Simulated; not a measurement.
# Run report: IrW, single-point calculation

System: IrW (4 atoms in the cell).
Method: DFT, PBE, plane waves, PAW, spin-orbit coupling.

The structure derives from an entry of the Crystallography Open Database. Figures and captions count atoms from 1; the log counts them from 0 in places.

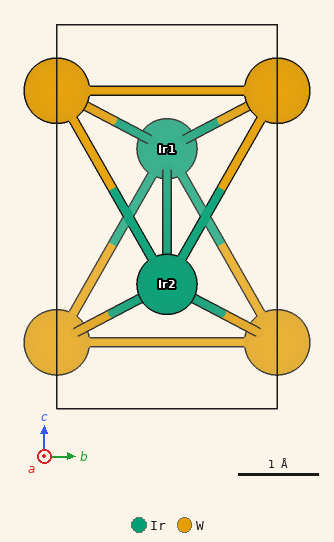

*The structure as given in the input (ball-and-stick view of the cell of the calculation, along the a axis; atoms are numbered from 1 in the order of the input).*

## Input file
```yaml
crystal:
  lattice:
    - [4.4516150975, 0.0, 0.0]
    - [0.0, 2.7603460163, 0.0]
    - [0.0, 0.0, 4.8108162126]
  atoms:
    - { symbol: Ir, position: [0.25, 0.5, 0.6766245304] }
    - { symbol: Ir, position: [0.75, 0.5, 0.3233754696] }
    - { symbol: W, position: [0.25, 0.0, 0.1724128124] }
    - { symbol: W, position: [0.75, 0.0, 0.8275871876] }
basis:
  ecutwfc: 420
  ecutrho_ratio: 4
kpoints:
  mp_grid: { grid: [6, 10, 6] }
hamiltonian:
  xc: pbe
scf:
  occupations: { method: gaussian, width: 0.05 }
output:
  forces: true
  stress: true
  write_density: true
  write_potential: true
  elf: true
  volumetric_format: npy
magnetization:
  noncollinear: true
  spin_orbit: true
accuracy: low
```

Command:
```bash
dft run input.yaml --threads 8 --pin off --max-ram 15360MiB --backend cpu --events-out ev --progress --plain --runs-dir out
```

## Log
```
Engine: dft, aarch64-unknown-linux-gnu
Pseudopotentials: kind: paw_fr
Pseudopotential: Ir, paw_fr, valence charge 17, recommended cutoff 420 eV (normal), Ir.paw#standard-fr
Pseudopotential: W, paw_fr, valence charge 14, recommended cutoff 420 eV (normal), W.paw#standard-fr
Functional definition: PBE
  parameter kappa = 0.804
  parameter beta = 0.06672455060314922
  exchange = pbe_x(kappa = kappa, mu = beta*pi^2/3)
  correlation = pbe_c(beta = beta)
non-collinear run that drives no moment, with spin-orbit: no starting moment large enough to seed its density (crystal.atoms[].spin), no starting occupations that ask for one, no magnetisation constraint and no magnetic field, so the semilocal B_xc is pinned to zero
Crystal: 4 atoms, lattice volume = 59.115 Å³
Basis set: ecut = 420 eV, 1163 PW (Γ), exchange–correlation on 60×40×72 points (8 copies of the dense FFT grid, shifted against one another)
Bands: 76, of which v1, the nominal top of the filled ones, is band 62 counted from 1 (61 counted from 0)
Symmetry: 8 space group operations + 8 with time reversal
Magnetic group: BNS 51.290 (UNI 388), of the structure as read, at distance tolerance 3.9e-5 Å
k-points: 96 of 360
Projection manifold: j_resolved (fully-relativistic pseudo-atomic orbitals)
Non-local potential: Ir, projectors of the file, l = 0: 3, l = 1: 4, l = 2: 4, l = 3: 2
Non-local potential: W, projectors of the file, l = 0: 3, l = 1: 4, l = 2: 4, l = 3: 2
PAW form: soft (Blöchl's): semilocal exchange-correlation on the pseudo side does not see the compensation charge
PAW one-centre angular grid: Ir, 590 points (default); XC on 64 Gauss nodes
PAW one-centre angular grid: W, 590 points (default); XC on 64 Gauss nodes
Initial density: superposition of atomic densities (chi_scale 0.1, normalization cell, long waves kept (reshape's long-wave potential 0.00 eV rms))
Initial wavefunctions: pseudopotential atomic-orbital guess
Functional: x = pbe(κ = 0.804, μ = 0.2195149727645171), c = pbe(β = 0.06672455060314922)
SCF iter   1: F=—  HF=-44755.362114 eV  |F-HF|=—  |Δ(HF+E_count)|=         —  Δρ=6.45e-2  dr2=3.22e0  dr2_m=0.00e0 (ungated)  ethr=3.10e-3  |M|=0.00e0 ∫|m|=0.00e0 μB  |m|>n=0.0e0 m-floor=0.0e0 τ_xc=0.0e0  β_m=0.30  ⟨swp⟩=5.5  Hψ=14923  notcnv=0  defer=40
preconditioner: auto → Kerker (q_TF=auto, 2.750 Å⁻¹)  [metal: Δε(μ)=0.039 eV  Ē_g=6.678 eV  σ=0.050 eV  W_gap=0.42  n_scr=20 (ndim 8)  ℏωp=26.5 eV  f_vac=0.000  D(μ)=2.21/eV (n_scr^D=10)]
spin=Noncollinear: Kerker preconditioning applied to the charge; magnetization (m_x, m_y, m_z) channels mix plain (no charge-response kernel on spin).
SCF iter   2: F=—  HF=-44754.857417 eV  |F-HF|=—  |Δ(HF+E_count)|=   5.05e-1  Δρ=4.53e-2  dr2=1.26e0  dr2_m=0.00e0 (ungated)  ethr=3.10e-3  |M|=0.00e0 ∫|m|=0.00e0 μB  |m|>n=0.0e0 m-floor=0.0e0 τ_xc=0.0e0  β_m=0.57  ⟨swp⟩=2.0  Hψ=4506  notcnv=0  defer=712
SCF iter   3: F=—  HF=-44754.488472 eV  |F-HF|=—  |Δ(HF+E_count)|=   3.69e-1  Δρ=1.14e-2  dr2=5.77e-2  dr2_m=0.00e0 (ungated)  ethr=2.03e-3  |M|=0.00e0 ∫|m|=0.00e0 μB  |m|>n=0.0e0 m-floor=0.0e0 τ_xc=0.0e0  β_m=0.64  ⟨swp⟩=2.0  Hψ=4921  notcnv=0  defer=720
SCF iter   4: F=—  HF=-44754.480881 eV  |F-HF|=—  |Δ(HF+E_count)|=   7.59e-3  Δρ=2.77e-3  dr2=2.69e-3  dr2_m=0.00e0 (ungated)  ethr=9.30e-5  |M|=0.00e0 ∫|m|=0.00e0 μB  |m|>n=0.0e0 m-floor=0.0e0 τ_xc=0.0e0  β_m=0.82  ⟨swp⟩=2.1  Hψ=5591  notcnv=0  defer=700
SCF iter   5: F=—  HF=-44754.481276 eV  |F-HF|=—  |Δ(HF+E_count)|=   3.95e-4  Δρ=3.08e-4  dr2=6.54e-5  dr2_m=0.00e0 (ungated)  ethr=4.34e-6  |M|=0.00e0 ∫|m|=0.00e0 μB  |m|>n=0.0e0 m-floor=0.0e0 τ_xc=0.0e0  β_m=0.91  ⟨swp⟩=2.3  Hψ=5957  notcnv=0  defer=698
SCF iter   6: F=—  HF=-44754.481270 eV  |F-HF|=—  |Δ(HF+E_count)|=   6.66e-6  Δρ=8.71e-5  dr2=9.25e-6  dr2_m=0.00e0 (ungated)  ethr=1.05e-7  |M|=0.00e0 ∫|m|=0.00e0 μB  |m|>n=0.0e0 m-floor=0.0e0 τ_xc=0.0e0  β_m=0.95  ⟨swp⟩=2.0  Hψ=4853  notcnv=0  defer=698
SCF iter   7: F=—  HF=-44754.481268 eV  |F-HF|=—  |Δ(HF+E_count)|=   1.25e-6  Δρ=2.25e-5  dr2=4.18e-7  dr2_m=0.00e0 (ungated)  ethr=1.49e-8  |M|=0.00e0 ∫|m|=0.00e0 μB  |m|>n=0.0e0 m-floor=0.0e0 τ_xc=0.0e0  β_m=0.98  ⟨swp⟩=2.0  Hψ=4534  notcnv=0  defer=698
SCF iter   8: F=-44754.481268 eV  HF=-44754.481268 eV  |F-HF|=4.26e-8  |Δ(HF+E_count)|=   5.27e-8  Δρ=6.33e-6  dr2=4.92e-8  dr2_m=0.00e0 (ungated)  ethr=1.61e-10  |M|=0.00e0 ∫|m|=0.00e0 μB  |m|>n=0.0e0 m-floor=0.0e0 τ_xc=0.0e0  ⟨swp⟩=14.0  Hψ=24648  notcnv=0
SCF 1 converged in 8 iterations: F = -44754.481268 eV  dr2 = 4.92e-8
  greatest PAW one-centre occupation: 1.000 electrons in one spin orbital (limit 2), on the Ir atom at site 1 (counted from 0), in its partial waves of l = 0
```

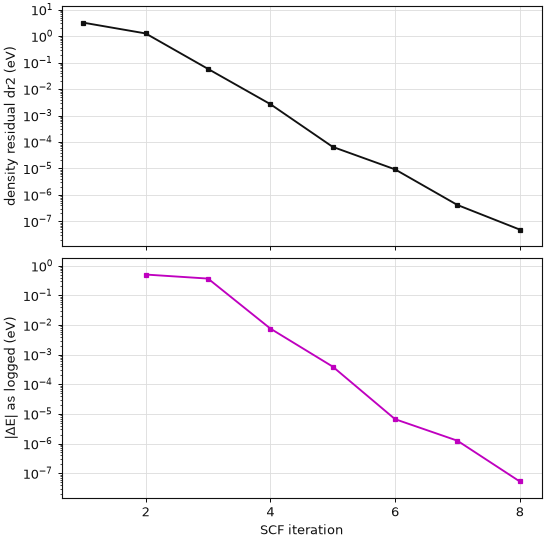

*Convergence of the self-consistent field: density residual dr2 and size of the energy change against the SCF iteration.*

The residual falls at every step.

```
SCF converged after 8 iterations
Magnetization: |M| = 0.0000 μB,  M = (+0.0000, +0.0000, +0.0000) μB
Absolute magnetization: 0.0000 μB (∫|m|)
  site 0: m = (+0.0000, +0.0000, +0.0000) μB, |m| = 0.0000 μB  (R = 1.12 Å)
  site 1: m = (+0.0000, +0.0000, +0.0000) μB, |m| = 0.0000 μB  (R = 1.12 Å)
  site 2: m = (+0.0000, +0.0000, +0.0000) μB, |m| = 0.0000 μB  (R = 1.12 Å)
  site 3: m = (+0.0000, +0.0000, +0.0000) μB, |m| = 0.0000 μB  (R = 1.12 Å)
Free energy (F): -44754.481268 eV
Harris-Foulkes:  -44754.481268 eV  (|F-HF|=4.26e-8)
Internal energy: -44754.476950 eV  (E = F + TS)
E sigma→0 (E₀):  -44754.479109 eV
Entropy (-TS):   -0.004318 eV (-1.080 meV/atom)
Fermi energy:    24.248418 eV
--- Per-component energies (eV) ---
  E_band       = -335.772664
  E_kinetic    = 2146.818492
  E_local      = -3392.570976  (includes V_loc(G=0)·N_el)
  E_nonlocal   = 119.252352
  E_hartree    = 1287.986739
  E_xc         = -1070.999319
  E_vxc        = -1080.241163  (∫ρ·V_xc dr)
  E_paw        = -35663.629076  (= ΣΔE_a)
  E_vpaw       = -705.007097  (= ΣTr[D̂ρ^β])
  E_aug_tail   = 0.000006  (compensation charges beyond the density's cutoff)
  E_ewald      = -8181.335169
  E_smearing   = -0.004318  (= −TS)
  E_closure    = 0.000000  (closes the sum)
  Σ components = -44754.481268   (vs F -44754.481268, Δ=0.00e0)
--- Forces (eV/Å), atoms counted from 1 ---
  atom   1  Ir     0.00000000     0.00000000    -0.00130267
  atom   2  Ir     0.00000000     0.00000000     0.00130267
  atom   3  W      0.00000000     0.00000000     0.03456666
  atom   4  W      0.00000000     0.00000000    -0.03456666
  max |Σ_I F_I| component: 0.00e0 eV/Å
--- Stress (GPa, compression-positive) ---
        7.366606       0.000000       0.000000
        0.000000      10.227190       0.000000
        0.000000       0.000000       8.957182
  P = ⅓ Tr σ = 8.8503 GPa (88.503 kbar)
--- Band table (eV; the first three rows and the last of 96) ---
  k-point 0: bands = ["-67.9919", "-67.9919", "-67.9772", "-67.9772", "-49.4732", "-49.4732", "-49.4216", "-49.4216", "-34.8882", "-34.8882", "-34.8431", "-34.8431", "-21.6202", "-21.6202", "-21.3176", "-21.3176", "-21.2698", "-21.2698", "-21.2407", "-21.2407", "-20.7651", "-20.7651", "-20.7479", "-20.7479", "-11.4198", "-11.4198", "-10.9786", "-10.9786", "-10.8647", "-10.8647", "-10.7642", "-10.7642", "14.1018", "14.1018", "17.1548", "17.1548", "17.7065", "17.7065", "17.7940", "17.7940", "18.2787", "18.2787", "21.0349", "21.0349", "21.2604", "21.2604", "21.4347", "21.4347", "22.0702", "22.0702", "22.0986", "22.0986", "22.3020", "22.3020", "22.5440", "22.5440", "22.9652", "22.9652", "23.2260", "23.2260", "23.3654", "23.3654", "24.2052", "24.2052", "24.4368", "24.4368", "26.7087", "26.7087", "27.5875", "27.5875", "27.8477", "27.8477", "28.1639", "28.1639", "28.6632", "28.6632"]
  k-point 1: bands = ["-67.9919", "-67.9919", "-67.9772", "-67.9772", "-49.4732", "-49.4732", "-49.4217", "-49.4217", "-34.8879", "-34.8879", "-34.8431", "-34.8431", "-21.6000", "-21.6000", "-21.3239", "-21.3239", "-21.2689", "-21.2689", "-21.2399", "-21.2399", "-20.7918", "-20.7918", "-20.7359", "-20.7359", "-11.4193", "-11.4193", "-10.9894", "-10.9894", "-10.8656", "-10.8656", "-10.7660", "-10.7660", "14.3768", "14.3768", "17.3473", "17.3473", "17.6766", "17.6766", "17.8715", "17.8715", "18.4737", "18.4737", "20.7671", "20.7671", "21.2512", "21.2512", "21.5631", "21.5631", "21.9817", "21.9817", "22.1813", "22.1813", "22.2510", "22.2510", "22.3047", "22.3047", "22.9510", "22.9510", "23.0849", "23.0849", "23.2983", "23.2983", "23.6864", "23.6864", "24.1220", "24.1220", "27.3405", "27.3405", "27.4321", "27.4321", "27.4749", "27.4749", "27.9461", "27.9461", "28.0253", "28.0253"]
  k-point 2: bands = ["-67.9918", "-67.9918", "-67.9773", "-67.9773", "-49.4733", "-49.4733", "-49.4218", "-49.4218", "-34.8873", "-34.8873", "-34.8430", "-34.8430", "-21.5508", "-21.5508", "-21.3474", "-21.3474", "-21.2663", "-21.2663", "-21.2370", "-21.2370", "-20.8236", "-20.8236", "-20.7334", "-20.7334", "-11.4179", "-11.4179", "-11.0114", "-11.0114", "-10.8677", "-10.8677", "-10.7694", "-10.7694", "15.1401", "15.1401", "17.1288", "17.1288", "17.9938", "17.9938", "18.1344", "18.1344", "19.0257", "19.0257", "20.2048", "20.2048", "21.1845", "21.1845", "21.3768", "21.3768", "21.6827", "21.6827", "21.7838", "21.7838", "22.1861", "22.1861", "22.4859", "22.4859", "22.7237", "22.7237", "23.0551", "23.0551", "23.2301", "23.2301", "23.3129", "23.3129", "23.8674", "23.8674", "25.8424", "25.8424", "26.4690", "26.4690", "26.9490", "26.9490", "27.5609", "27.5609", "28.7219", "28.7219"]
  k-point 95: bands = ["-67.9668", "-67.9668", "-67.9668", "-67.9668", "-49.3928", "-49.3928", "-49.3928", "-49.3928", "-34.9164", "-34.9164", "-34.9164", "-34.9164", "-21.6557", "-21.6557", "-21.6557", "-21.6557", "-21.3405", "-21.3405", "-21.3405", "-21.3405", "-20.8508", "-20.8508", "-20.8508", "-20.8508", "-11.5055", "-11.5055", "-11.5055", "-11.5055", "-11.0309", "-11.0309", "-11.0309", "-11.0309", "17.4589", "17.4589", "17.4589", "17.4589", "17.5162", "17.5162", "17.5162", "17.5162", "19.3632", "19.3632", "19.3632", "19.3632", "19.5892", "19.5892", "19.5892", "19.5892", "22.8978", "22.8978", "22.8978", "22.8978", "24.3048", "24.3048", "24.3048", "24.3048", "24.7031", "24.7031", "24.7031", "24.7031", "25.0637", "25.0637", "25.0637", "25.0637", "26.1720", "26.1720", "26.1720", "26.1720", "28.1176", "28.1176", "28.1176", "28.1176", "28.3342", "28.3342", "28.3342", "28.3342"]
```

## File rho_z.tsv
```
# z_ang	rho[e/angstrom^3]	m_x[e/angstrom^3]	m_y[e/angstrom^3]	m_z[e/angstrom^3]	m_norm[e/angstrom^3]
# format = dft-planar-average/11
# lattice	4.451615098	0.000000000	0.000000000
# lattice	0.000000000	2.760346016	0.000000000
# lattice	0.000000000	0.000000000	4.810816213
# sites	4
# site	77	1.112903774	1.380173008	3.255116261
# site	77	3.338711323	1.380173008	1.555699952
# site	74	1.112903774	0.000000000	0.829446353
# site	74	3.338711323	0.000000000	3.981369859
0.000000	4.615229e-1	0.000000e0	0.000000e0	0.000000e0	0.000000e0
0.133634	5.071437e-1	0.000000e0	0.000000e0	0.000000e0	0.000000e0
0.267268	6.288340e-1	0.000000e0	0.000000e0	0.000000e0	0.000000e0
0.400901	7.870203e-1	0.000000e0	0.000000e0	0.000000e0	0.000000e0
0.534535	9.363516e-1	0.000000e0	0.000000e0	0.000000e0	0.000000e0
0.668169	1.056361e0	0.000000e0	0.000000e0	0.000000e0	0.000000e0
0.801803	1.171802e0	0.000000e0	0.000000e0	0.000000e0	0.000000e0
0.935436	1.314844e0	0.000000e0	0.000000e0	0.000000e0	0.000000e0
1.069070	1.467381e0	0.000000e0	0.000000e0	0.000000e0	0.000000e0
1.202704	1.570461e0	0.000000e0	0.000000e0	0.000000e0	0.000000e0
1.336338	1.583361e0	0.000000e0	0.000000e0	0.000000e0	0.000000e0
1.469972	1.517816e0	0.000000e0	0.000000e0	0.000000e0	0.000000e0
1.603605	1.408837e0	0.000000e0	0.000000e0	0.000000e0	0.000000e0
1.737239	1.269496e0	0.000000e0	0.000000e0	0.000000e0	0.000000e0
1.870873	1.090847e0	0.000000e0	0.000000e0	0.000000e0	0.000000e0
2.004507	8.793348e-1	0.000000e0	0.000000e0	0.000000e0	0.000000e0
2.138141	6.775805e-1	0.000000e0	0.000000e0	0.000000e0	0.000000e0
2.271774	5.367036e-1	0.000000e0	0.000000e0	0.000000e0	0.000000e0
2.405408	4.868491e-1	0.000000e0	0.000000e0	0.000000e0	0.000000e0
2.539042	5.367036e-1	0.000000e0	0.000000e0	0.000000e0	0.000000e0
2.672676	6.775805e-1	0.000000e0	0.000000e0	0.000000e0	0.000000e0
2.806309	8.793348e-1	0.000000e0	0.000000e0	0.000000e0	0.000000e0
2.939943	1.090847e0	0.000000e0	0.000000e0	0.000000e0	0.000000e0
3.073577	1.269496e0	0.000000e0	0.000000e0	0.000000e0	0.000000e0
3.207211	1.408837e0	0.000000e0	0.000000e0	0.000000e0	0.000000e0
3.340845	1.517816e0	0.000000e0	0.000000e0	0.000000e0	0.000000e0
3.474478	1.583361e0	0.000000e0	0.000000e0	0.000000e0	0.000000e0
3.608112	1.570461e0	0.000000e0	0.000000e0	0.000000e0	0.000000e0
3.741746	1.467381e0	0.000000e0	0.000000e0	0.000000e0	0.000000e0
3.875380	1.314844e0	0.000000e0	0.000000e0	0.000000e0	0.000000e0
4.009014	1.171802e0	0.000000e0	0.000000e0	0.000000e0	0.000000e0
4.142647	1.056361e0	0.000000e0	0.000000e0	0.000000e0	0.000000e0
4.276281	9.363516e-1	0.000000e0	0.000000e0	0.000000e0	0.000000e0
4.409915	7.870203e-1	0.000000e0	0.000000e0	0.000000e0	0.000000e0
4.543549	6.288340e-1	0.000000e0	0.000000e0	0.000000e0	0.000000e0
4.677182	5.071437e-1	0.000000e0	0.000000e0	0.000000e0	0.000000e0
```

## File v_z.tsv
```
# z_ang	v_es[eV]	v_tot[eV]	b_x[eV]	b_y[eV]	b_z[eV]
# format = dft-planar-average/11
# xc	pbe
# density_cutoff_ev	1680
# datasets	Ir=:simpson_from_first_knot:soft	W=:simpson_from_first_knot:soft
# lattice	4.451615098	0.000000000	0.000000000
# lattice	0.000000000	2.760346016	0.000000000
# lattice	0.000000000	0.000000000	4.810816213
# sites	4
# site	77	1.112903774	1.380173008	3.255116261
# site	77	3.338711323	1.380173008	1.555699952
# site	74	1.112903774	0.000000000	0.829446353
# site	74	3.338711323	0.000000000	3.981369859
0.000000	1.803158e1	6.144296e0	0.000000e0	0.000000e0	0.000000e0
0.133634	1.750501e1	5.420349e0	0.000000e0	0.000000e0	0.000000e0
0.267268	1.611280e1	3.487429e0	0.000000e0	0.000000e0	0.000000e0
0.400901	1.427277e1	9.525275e-1	0.000000e0	0.000000e0	0.000000e0
0.534535	1.225596e1	-1.760445e0	0.000000e0	0.000000e0	0.000000e0
0.668169	1.008098e1	-4.614143e0	0.000000e0	0.000000e0	0.000000e0
0.801803	7.827913e0	-7.505278e0	0.000000e0	0.000000e0	0.000000e0
0.935436	5.817237e0	-1.007003e1	0.000000e0	0.000000e0	0.000000e0
1.069070	4.426432e0	-1.183702e1	0.000000e0	0.000000e0	0.000000e0
1.202704	3.894899e0	-1.245727e1	0.000000e0	0.000000e0	0.000000e0
1.336338	4.297487e0	-1.182219e1	0.000000e0	0.000000e0	0.000000e0
1.469972	5.587505e0	-1.004805e1	0.000000e0	0.000000e0	0.000000e0
1.603605	7.591267e0	-7.447805e0	0.000000e0	0.000000e0	0.000000e0
1.737239	1.000016e1	-4.423765e0	0.000000e0	0.000000e0	0.000000e0
1.870873	1.250116e1	-1.324869e0	0.000000e0	0.000000e0	0.000000e0
2.004507	1.496590e1	1.724916e0	0.000000e0	0.000000e0	0.000000e0
2.138141	1.728096e1	4.631292e0	0.000000e0	0.000000e0	0.000000e0
2.271774	1.906863e1	6.884259e0	0.000000e0	0.000000e0	0.000000e0
2.405408	1.976135e1	7.745720e0	0.000000e0	0.000000e0	0.000000e0
2.539042	1.906863e1	6.884259e0	0.000000e0	0.000000e0	0.000000e0
2.672676	1.728096e1	4.631292e0	0.000000e0	0.000000e0	0.000000e0
2.806309	1.496590e1	1.724916e0	0.000000e0	0.000000e0	0.000000e0
2.939943	1.250116e1	-1.324869e0	0.000000e0	0.000000e0	0.000000e0
3.073577	1.000016e1	-4.423765e0	0.000000e0	0.000000e0	0.000000e0
3.207211	7.591267e0	-7.447805e0	0.000000e0	0.000000e0	0.000000e0
3.340845	5.587505e0	-1.004805e1	0.000000e0	0.000000e0	0.000000e0
3.474478	4.297487e0	-1.182219e1	0.000000e0	0.000000e0	0.000000e0
3.608112	3.894899e0	-1.245727e1	0.000000e0	0.000000e0	0.000000e0
3.741746	4.426432e0	-1.183702e1	0.000000e0	0.000000e0	0.000000e0
3.875380	5.817237e0	-1.007003e1	0.000000e0	0.000000e0	0.000000e0
4.009014	7.827913e0	-7.505278e0	0.000000e0	0.000000e0	0.000000e0
4.142647	1.008098e1	-4.614143e0	0.000000e0	0.000000e0	0.000000e0
4.276281	1.225596e1	-1.760445e0	0.000000e0	0.000000e0	0.000000e0
4.409915	1.427277e1	9.525275e-1	0.000000e0	0.000000e0	0.000000e0
4.543549	1.611280e1	3.487429e0	0.000000e0	0.000000e0	0.000000e0
4.677182	1.750501e1	5.420349e0	0.000000e0	0.000000e0	0.000000e0
```

## Results in brief

- outcome: converged
- space group (tolerance 0.01 Å): Pmma (51)
- electrons treated: 62
- free energy: −44754.4813 eV
- Fermi energy: 24.248 eV
- net moment of the cell: 0.00 μB
- integrated absolute moment: 0.00 μB
- pressure: 8.85 GPa
- largest force (length of the vector): 0.035 eV/Å
- hardware: 8 threads of Arm Neoverse V2, 24 GiB of memory available, shared host
- wall time: 12 s (CPU time 95 s)
- peak memory: 1.2 GiB

Settings chosen away from the usual ones: accuracy = "low". These settings are looser than, or depart from, a standard set-up, so the numbers are not reference values for this system. The input asks for low accuracy.
